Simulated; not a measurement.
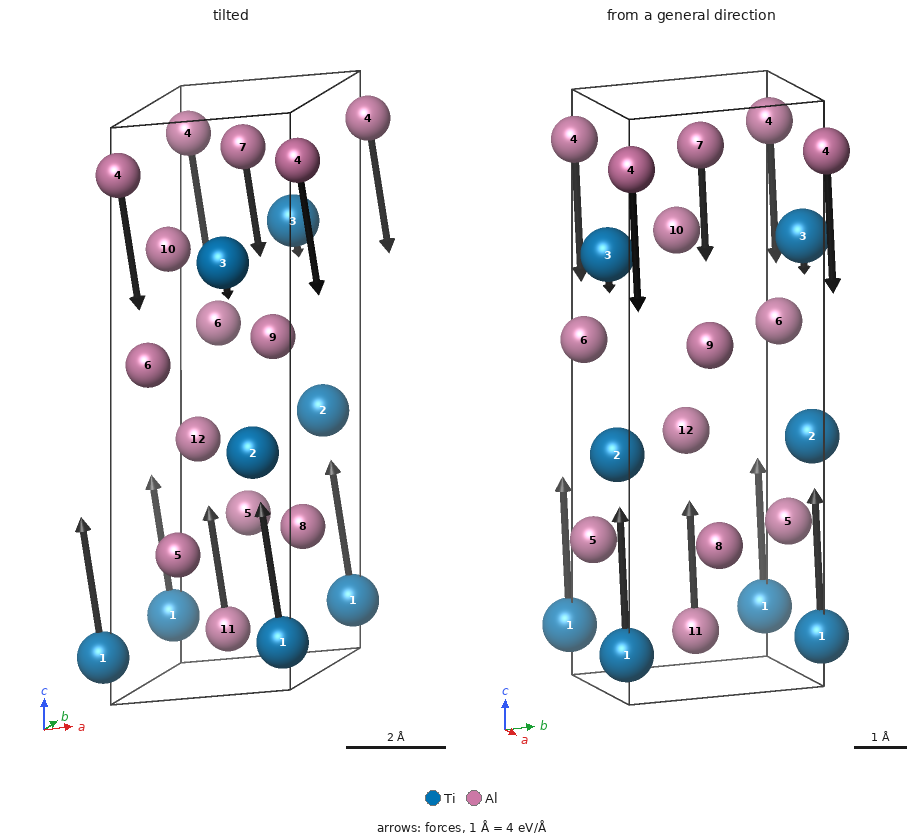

View slightly off an axis and from a general direction, drawn as a spheres-only model. The simulation cell is drawn as a box. The arrows are the computed forces on the atoms.

System: TiAl3. Theory: DFT PBEsol, scalar-relativistic, plane waves, PAW. Numerical settings: an energy cutoff of 420 eV, k-points on a 12×12×4 grid, Gaussian smearing of 0.15 eV, no spin polarisation.

### Could this be the end point of a relaxation?

No. The atoms still feel forces of up to about 9.7 eV/Å, far above a usual threshold of 0.01 to 0.03 eV/Å.

The initial geometry was a structure listed in the Materials Project. The cell was then strained or its atoms displaced on purpose. A calculation with the program used it as input.

The PBEsol single point behind this (12 atoms in its input) needed 78 s on 2 threads of Arm Neoverse V1, with a peak memory of 1.2 GiB. The host was shared with other jobs. The program was a development build.
